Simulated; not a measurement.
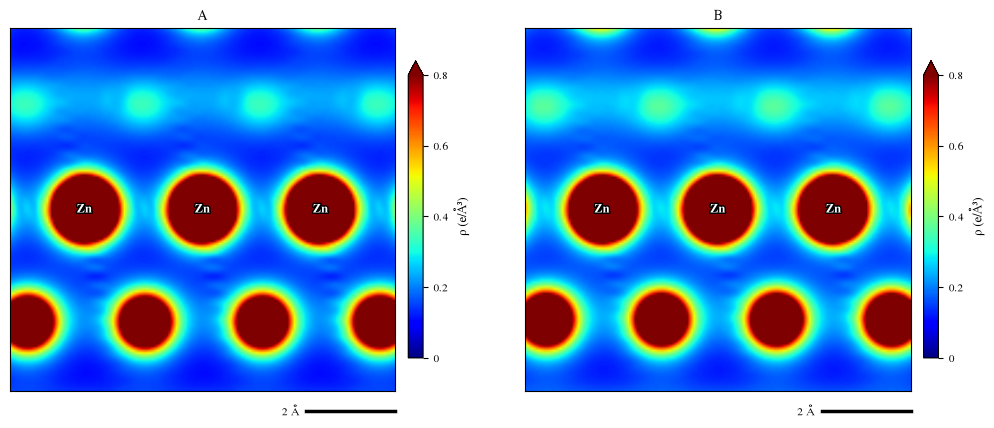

Zn. The valence pseudo-density of two cells that differ in size, on the (100) plane of each (indices in the axes of the calculation cell), at one length scale and on one colour scale; one has 14.2 and the other 15.0 Å³ an atom.

All numbers below come from Kohn-Sham DFT of a periodic cell, PBEsol, built-in PAW.

In a PAW calculation such maps are meaningful between the atoms, not at the nuclei.

The larger cell:

```xyz
3
Lattice="2.2980 -1.3257 0.0000 2.2980 1.3257 0.0000 -1.6127 0.0000 7.3965" Properties=species:S:1:pos:R:3 pbc="T T T"
Zn    3.0364    0.0000    2.4741
Zn   -0.0530    0.0000    4.9224
Zn    0.0000    0.0000    0.0000
```

The smaller cell: a = 2.601 Å, b = 2.601 Å, c = 7.422 Å, α = 100.63°, β = 100.63°, γ = 59.96°.

### Which is the denser cell? Describe the effect of the change.

Panel B is the smaller cell, by 6 % in volume. From the larger cell to the smaller, the shortest Zn–Zn contact goes from 2.65 to 2.60 Å, and the density at its midpoint from 0.26 to 0.28 e/Å³; the pressure goes from −4.2 to 0.5 GPa.

Time and hardware: of two timed runs behind this (PBEsol single point; inputs of 3 atoms), the shorter took 6.8 s of wall time and the longer 7 s, on one thread of Intel Xeon at 2.3 GHz. The hosts were shared, and the program was a development build.
